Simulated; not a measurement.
The material is a (110) slab cut from TaN (P6/mmm), of composition Ta15N17 (not the bulk's), ended by N planes, 32 atoms in the cell; a = 2.90 Å, b = 9.02 Å, c = 28.01 Å, α = 90.00°, β = 90.00°, γ = 90.00°.

DFT PBEsol, scalar-relativistic, plane waves, PAW, no spin polarisation, 12×4×1 k mesh, 420 eV cutoff, Gaussian smearing of 0.1 eV.

What does the potential across the slab give for the work function?

The work function is 5.70 eV, the same on both faces. The two vacuum levels agree, so the slab has no net dipole along its normal. The outermost atoms are 12.3 Å apart, which leaves 15.7 Å of vacuum in a cell 28.0 Å high.

Spin-orbit coupling is left out, which matters for Ta.

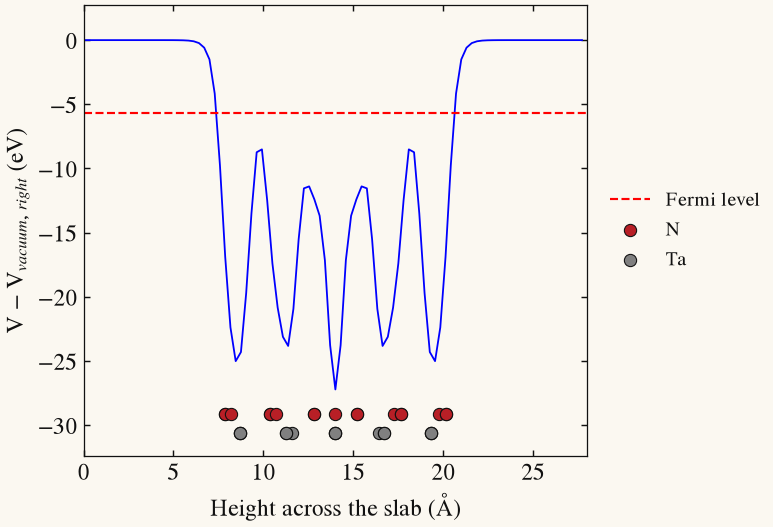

Plane-averaged electrostatic potential energy of an electron across the slab; circles at the bottom mark the heights of the atoms (positions after relaxation).

Time and hardware: the PBEsol relaxation behind this (32 atoms in its input) took 27 min of wall time on 4 threads of Intel Xeon Platinum 8375C (Ice Lake), with a peak memory of 3.7 GiB. The host was shared, so the time is rough. The program was a development build.
